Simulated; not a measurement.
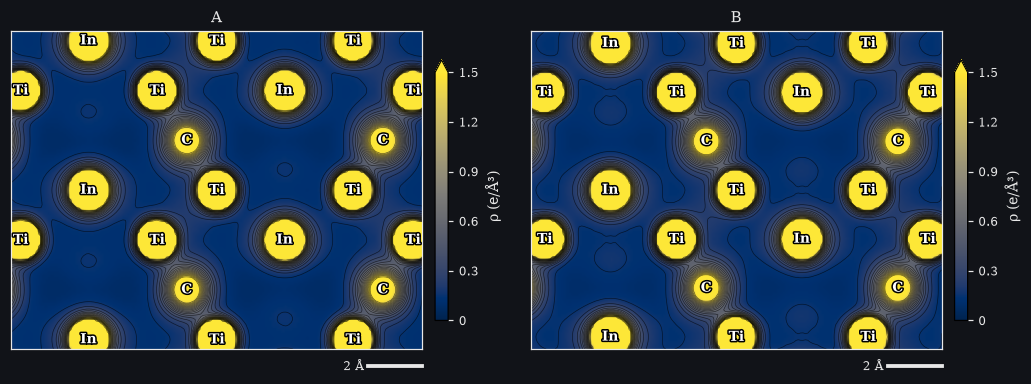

Ti2InC. The valence pseudo-density of two cells that differ in size and shape, on the (110) plane of each (indices in the axes of the calculation cell), at one length scale and on one colour scale; one has 15.2 and the other 16.1 Å³ an atom.

Method: DFT PBE, scalar-relativistic, plane waves, PAW.

The density is the valence pseudo-density of a PAW calculation; it isn't the true density close to the nuclei.

The larger cell:

```xyz
8
Lattice="3.1988 0.0000 0.0000 -1.5994 2.7703 0.0000 0.0000 0.0000 14.5493" Properties=species:S:1:pos:R:3 pbc="T T T"
Ti    1.5994    0.9234    8.3823
Ti    1.5994    0.9234   13.4417
Ti    0.0000    1.8469    1.1076
Ti    0.0000    1.8469    6.1670
In    1.5994    0.9234    3.6373
In    0.0000    1.8469   10.9120
C     0.0000    0.0000    7.2747
C     0.0000    0.0000    0.0000
```

The smaller cell: a = 3.144 Å, b = 3.144 Å, c = 14.209 Å, α = 90.00°, β = 90.00°, γ = 120.00°.

Q: Which is the denser cell? Describe the effect of the change.

A: Panel B is the smaller cell, by 6 % in volume. From the larger cell to the smaller, Ti–In goes from 3.13 to 3.04 Å, and the density at its midpoint from 0.17 to 0.19 e/Å³; Ti–Ti goes from 2.88 to 2.87 Å; Ti–C goes from 2.15 to 2.13 Å; the pressure goes from −6 to 0.0 GPa.

Wall time of the runs with 8 atoms in the input: PBE fixed-volume relaxation, 2.6 min; PBE cell relaxation, 2.6 min. They ran on 2 threads of Intel Xeon at 2.7 GHz. Launch command: `dft run input.yaml --threads 2 --pin off --max-ram 5120MiB --backend cpu --events-out ev --progress --plain --runs-dir out`. Each time covers all that its run computed. The hosts were shared, so the times are rough. The program was a development build.
